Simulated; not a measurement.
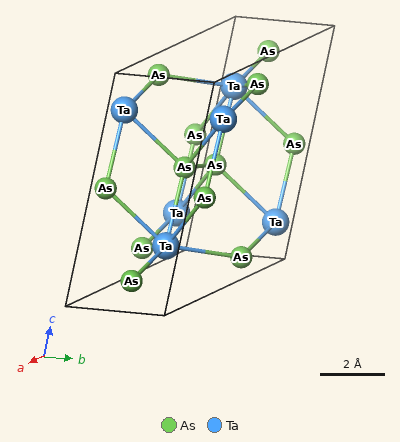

Fig. 1: The structure (ball-and-stick view of the cell 2 times as large as that of the calculation, set on its symmetry axes, seen slightly off an axis). An atom can appear more than once, as a periodic image.

## Single-point calculation, with input and output: TaAs₂

The run: single-point calculation of TaAs₂ (6 atoms in the cell). Method and program: DFT PBEsol, scalar-relativistic, plane waves, PAW, no spin polarisation.

The structure derives from a Materials Project entry. Figures and captions count atoms from 1; the log counts them from 0 in places.

The input:
```yaml
crystal:
  lattice:
    - [4.6837499799, -1.7099527151, 0.0]
    - [4.6837499799, 1.7099527151, 0.0]
    - [-3.8745666132, 0.0, 6.7702723144]
  atoms:
    - { symbol: As, position: [0.13975319, 0.13975319, 0.52783753] }
    - { symbol: As, position: [0.86024681, 0.86024681, 0.47216247] }
    - { symbol: As, position: [0.5943456, 0.5943456, 0.89408287] }
    - { symbol: As, position: [0.4056544, 0.4056544, 0.10591713] }
    - { symbol: Ta, position: [0.84251006, 0.84251006, 0.80383671] }
    - { symbol: Ta, position: [0.15748994, 0.15748994, 0.19616329] }
basis:
  ecutwfc: 420
kpoints:
  mp_grid: { grid: [6, 6, 4] }
hamiltonian:
  xc: pbesol
scf:
  occupations: { method: gaussian, width: 0.1 }
output:
  forces: true
  stress: true
  eigenvalues: true
```

Launch command:
```bash
dft run input.yaml --threads 8 --pin off --max-ram 15360MiB --backend cpu --events-out ev --progress --plain --runs-dir out
```

Output:
```
Engine: dft, aarch64-unknown-linux-gnu
Pseudopotentials: kind: paw
Pseudopotential: As, paw, valence charge 15, recommended cutoff 420 eV (normal), As.paw
Pseudopotential: Ta, paw, valence charge 13, recommended cutoff 420 eV (normal), Ta.paw
Functional definition: PBEsol
  exchange = pbesol_x
  correlation = pbesol_c
Crystal: 6 atoms, lattice volume = 108.446 Å³
Basis set: ecut = 420 eV, 2141 PW (Γ), exchange–correlation on 72×72×108 points (8 copies of the dense FFT grid, shifted against one another)
Bands: 52, of which v1, the nominal top of the filled ones, is band 43 counted from 1 (42 counted from 0)
Symmetry: 4 space group operations
Space group: C2/m (ITA 12), of the structure as read, at distance tolerance 4.8e-5 Å
k-points: 47 of 144
Non-local potential: As, projectors of the file, l = 0: 2, l = 1: 2, l = 2: 3, l = 3: 1
Non-local potential: Ta, projectors of the file, l = 0: 3, l = 1: 2, l = 2: 2, l = 3: 1
PAW form: soft (Blöchl's): semilocal exchange-correlation on the pseudo side does not see the compensation charge
PAW frozen core: As, regenerated for the run's functional, and the local potential with it (the file was generated under x = pbe(κ = 0.804, μ = 0.2195149727645171), c = pbe(β = 0.06672455060314922))
PAW frozen core: Ta, regenerated for the run's functional, and the local potential with it (the file was generated under x = pbe(κ = 0.804, μ = 0.2195149727645171), c = pbe(β = 0.06672455060314922))
PAW one-centre angular grid: As, 590 points (default); XC on 64 Gauss nodes
PAW one-centre angular grid: Ta, 590 points (default); XC on 64 Gauss nodes
Initial density: superposition of atomic densities (neutral atoms: chi_scale 0, normalization atom), corrected by the library's trained network
Initial wavefunctions: pseudopotential atomic-orbital guess
Functional: x = pbesol(κ = 0.804, μ = 0.12345679012345678), c = pbesol(β = 0.046)
SCF iter   1: F=—  HF=-38868.235272 eV  |F-HF|=—  |Δ(HF+E_count)|=         —  Δρ=4.72e-3  dr2=2.26e-2  ethr=1.77e-3  ⟨swp⟩=5.7  Hψ=8837  notcnv=0
preconditioner: auto → Resta (q_TF=auto, 2.625 Å⁻¹)  ε∞=6.8  [insulator: Δε(μ)=0.109 eV  Ē_g=8.102 eV  σ=0.100 eV  W_gap=0.55  n_scr=30 (ndim 8)  ℏωp=19.5 eV  f_vac=0.000  D(μ)=0.63/eV (n_scr^D=2)  ε∞_Penn≈6.8]
SCF iter   2: F=—  HF=-38868.233154 eV  |F-HF|=—  |Δ(HF+E_count)|=   2.12e-3  Δρ=2.64e-3  dr2=6.14e-3  ethr=2.63e-5  ⟨swp⟩=1.0  Hψ=2863  notcnv=0
preconditioner: auto → Kerker (q_TF=auto, 2.625 Å⁻¹)  [metal: Δε(μ)=0.094 eV  Ē_g=8.105 eV  σ=0.100 eV  W_gap=0.49  n_scr=30 (ndim 8)  ℏωp=19.5 eV  f_vac=0.000  D(μ)=0.66/eV (n_scr^D=2)]
SCF iter   3: F=—  HF=-38868.233522 eV  |F-HF|=—  |Δ(HF+E_count)|=   3.68e-4  Δρ=5.30e-4  dr2=3.72e-4  ethr=7.13e-6  ⟨swp⟩=2.0  Hψ=2823  notcnv=0
SCF iter   4: F=—  HF=-38868.233479 eV  |F-HF|=—  |Δ(HF+E_count)|=   4.31e-5  Δρ=1.45e-4  dr2=2.30e-5  ethr=4.33e-7  ⟨swp⟩=2.0  Hψ=4221  notcnv=0
SCF iter   5: F=—  HF=-38868.233555 eV  |F-HF|=—  |Δ(HF+E_count)|=   7.64e-5  Δρ=2.74e-5  dr2=1.09e-6  ethr=2.67e-8  ⟨swp⟩=2.0  Hψ=4220  notcnv=0
SCF iter   6: F=—  HF=-38868.233554 eV  |F-HF|=—  |Δ(HF+E_count)|=   8.28e-7  Δρ=1.26e-5  dr2=1.86e-7  ethr=1.16e-10  ⟨swp⟩=9.2  Hψ=12148  notcnv=0
SCF iter   7: F=-38868.233554 eV  HF=-38868.233554 eV  |F-HF|=7.52e-8  |Δ(HF+E_count)|=   1.94e-8  Δρ=4.32e-6  dr2=2.93e-8  ethr=1.16e-10  ⟨swp⟩=4.0  Hψ=8145  notcnv=0
SCF 1 converged in 7 iterations: F = -38868.233554 eV  dr2 = 2.93e-8
  greatest PAW one-centre occupation: 1.000 electrons in one spin orbital (limit 2), on the Ta atom at site 5 (counted from 0), in its partial waves of l = 0
SCF converged after 7 iterations
Free energy (F): -38868.233554 eV
Harris-Foulkes:  -38868.233554 eV  (|F-HF|=7.52e-8)
Internal energy: -38868.230160 eV  (E = F + TS)
E sigma→0 (E₀):  -38868.231857 eV
Entropy (-TS):   -0.003394 eV (-0.566 meV/atom)
Fermi energy:    14.844092 eV
--- Per-component energies (eV) ---
  E_band       = -983.826697
  E_kinetic    = 1149.209990
  E_local      = -7120.064543  (includes V_loc(G=0)·N_el)
  E_nonlocal   = -2637.181186
  E_hartree    = 3831.824116
  E_xc         = -751.775632
  E_vxc        = -728.834207  (∫ρ·V_xc dr)
  E_paw        = -23719.644457  (= ΣΔE_a)
  E_vpaw       = 689.404084  (= ΣTr[D̂ρ^β])
  E_aug_tail   = 0.000336  (compensation charges beyond the density's cutoff)
  E_ewald      = -9624.891792
  E_core_change = 4.293008  (= ΣΔE_core)
  E_smearing   = -0.003394  (= −TS)
  E_closure    = -0.000000  (closes the sum)
  Σ components = -38868.233554   (vs F -38868.233554, Δ=0.00e0)
--- Forces (eV/Å), atoms counted from 1 ---
  atom   1  As     0.17378757    -0.00000000    -0.01396866
  atom   2  As    -0.17378757     0.00000000     0.01396866
  atom   3  As     0.07277144    -0.00000000    -0.06450512
  atom   4  As    -0.07277144     0.00000000     0.06450512
  atom   5  Ta     0.02316457    -0.00000000     0.04153245
  atom   6  Ta    -0.02316457     0.00000000    -0.04153245
  max |Σ_I F_I| component: 0.00e0 eV/Å
--- Stress (GPa, compression-positive) ---
       -2.408472      -0.000000       0.082074
       -0.000000      -3.926872      -0.000000
        0.082073      -0.000000      -3.106736
  P = ⅓ Tr σ = -3.1474 GPa (-31.474 kbar)
--- Band table (eV; the first three rows and the last of 47) ---
  k-point 0: bands = ["-53.1646", "-53.1513", "-20.8312", "-20.7688", "-20.7607", "-20.7578", "-20.7208", "-20.6910", "-20.6806", "-20.6776", "-20.6693", "-20.6514", "-20.5699", "-20.5487", "-20.5459", "-20.5434", "-20.5393", "-20.5243", "-20.5214", "-20.5192", "-20.5101", "-20.5046", "-19.7971", "-19.6909", "-19.6839", "-19.6280", "-19.6086", "-19.5091", "0.7201", "2.7290", "4.5328", "6.1221", "8.6351", "9.1505", "10.0065", "11.9754", "12.7333", "12.8356", "12.9226", "12.9771", "13.7278", "13.9077", "14.4654", "15.7788", "16.1013", "16.6413", "17.7341", "18.0923", "18.5729", "18.6995", "19.6714", "19.7244"]
  k-point 1: bands = ["-53.1645", "-53.1513", "-20.8311", "-20.7689", "-20.7607", "-20.7590", "-20.7207", "-20.6910", "-20.6807", "-20.6779", "-20.6693", "-20.6511", "-20.5692", "-20.5489", "-20.5459", "-20.5434", "-20.5395", "-20.5248", "-20.5210", "-20.5192", "-20.5101", "-20.5049", "-19.7860", "-19.6985", "-19.6789", "-19.6305", "-19.6061", "-19.5165", "0.9068", "2.2846", "4.7430", "6.1508", "8.7856", "9.5411", "9.9362", "11.9049", "12.1435", "12.6058", "13.0496", "13.0880", "13.9181", "13.9299", "13.9811", "15.8533", "16.3654", "16.4340", "17.6266", "17.9558", "18.6956", "18.7603", "19.6542", "19.8575"]
  k-point 2: bands = ["-53.1645", "-53.1514", "-20.8310", "-20.7689", "-20.7607", "-20.7602", "-20.7207", "-20.6911", "-20.6807", "-20.6782", "-20.6694", "-20.6507", "-20.5685", "-20.5490", "-20.5458", "-20.5433", "-20.5398", "-20.5253", "-20.5207", "-20.5192", "-20.5101", "-20.5052", "-19.7733", "-19.7054", "-19.6760", "-19.6327", "-19.6041", "-19.5242", "1.2758", "1.7177", "4.8853", "6.1703", "9.1906", "9.5717", "10.3672", "10.8446", "12.6215", "12.6741", "12.7315", "12.9465", "13.3947", "14.0785", "14.5307", "14.8909", "17.0032", "17.1292", "17.1576", "17.8156", "18.2747", "18.8007", "19.4425", "20.0416"]
  k-point 46: bands = ["-53.1645", "-53.1513", "-20.8395", "-20.8023", "-20.7389", "-20.7271", "-20.7170", "-20.7085", "-20.6839", "-20.6732", "-20.6607", "-20.6557", "-20.5555", "-20.5541", "-20.5512", "-20.5398", "-20.5368", "-20.5341", "-20.5251", "-20.5181", "-20.5093", "-20.4958", "-19.7932", "-19.7196", "-19.6689", "-19.6361", "-19.6106", "-19.5101", "2.3428", "2.4967", "3.7453", "3.9624", "8.4724", "8.9806", "12.3334", "12.7789", "12.7814", "12.8200", "13.0664", "13.7860", "14.0246", "14.1789", "14.9460", "15.4587", "15.9671", "16.2334", "16.8884", "17.7040", "17.9668", "18.3518", "18.7158", "19.2637"]
```

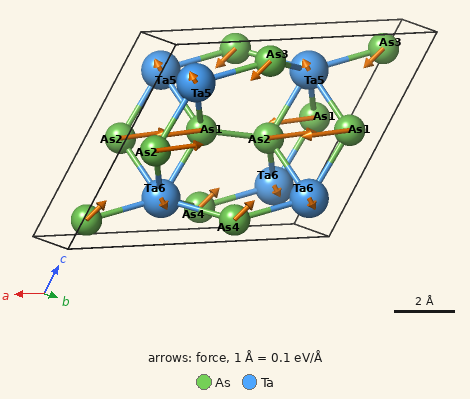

Fig. 2: Forces on the atoms as orange arrows (ball-and-stick view of the cell 2 times as large as that of the calculation, set on its symmetry axes, seen at an oblique angle; atoms are numbered from 1 in the order of the input). The largest act on As1, As2 (0.17 eV/Å); As3, As4 (0.10 eV/Å). The geometry is not a stationary point of this energy.

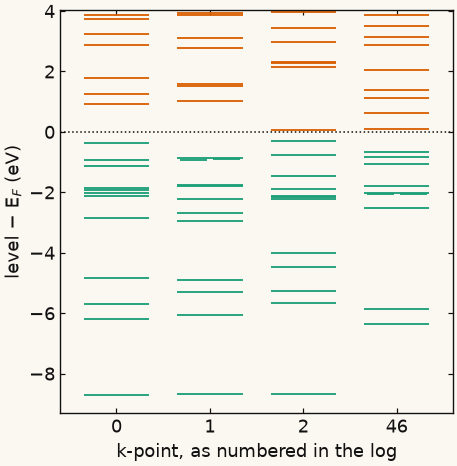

Fig. 3: Kohn–Sham levels near the Fermi level (dotted) at the few k-points that the log prints; levels within 0.02 eV of each other stand side by side. The system is metallic on the full mesh.

Summary:

| quantity | value |
| --- | --- |
| outcome | converged |
| space group (tolerance 0.01 Å) | C2/m (12) |
| electrons treated | 86 |
| free energy | −38868.2336 eV |
| Fermi energy | 14.844 eV |
| gap on the k-point mesh | none (metallic) |
| pressure | −3.15 GPa |
| largest force (length of the vector) | 0.174 eV/Å |
| hardware | 8 threads of Arm Neoverse V1, 24 GiB of memory available, shared host |
| wall time | 2.2 s (CPU time 15 s) |
| peak memory | 0.7 GiB |

Spin–orbit coupling is left out, which matters for Ta.
